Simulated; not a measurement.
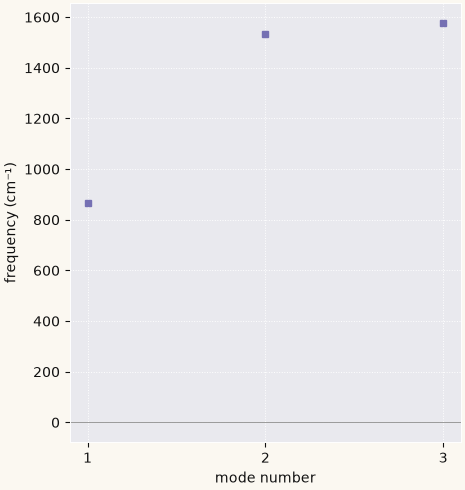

How it was computed, with an electronic-structure code: harmonic phonon frequencies at the zone centre with atoms at rest in the given cell, without the long-range term of polar modes, the three translations left out, imaginary frequencies are negative; plane waves with PAW datasets, Γ-centred k mesh. Level: PBE with D3(BJ), no spin polarisation.

```csv
setting,value
wave cutoff,420 eV
k mesh,18×18×18
occupations,Gaussian
smearing width,0.02 eV
pressure,0 GPa
phonon method,linear response
```

Structure:
```
C
1.0
     0.00000    2.13413    3.39640
     1.23277    0.00000    3.39640
     1.23277    2.13413    0.00000
C
2
Direct
  0.16669 0.83331 0.16669
  0.83331 0.16669 0.83331
```

Zone-centre optical phonon frequencies (the three acoustic modes are left out) for C, space group Fmmm (No. 69).

No frequency is imaginary, so the structure is stable to these displacements (zone-boundary modes weren't tested here). The highest mode lies at 1575.9 cm⁻¹. The optical modes lie at 866.7, 1534.8, 1575.9 cm⁻¹.

Limits of the calculation: a crossing between the sampled k points may be missed.

Timing: a run of the PBE+D3(BJ) phonon calculation behind this took 44 s on one thread of Arm Neoverse V1, with a peak memory of 0.62 GiB. Launch command: `dft run input.yaml --threads 1 --pin off --max-ram 3072MiB --backend cpu --events-out ev --progress --plain --runs-dir out`. The host was shared with other jobs. The program was a development build.
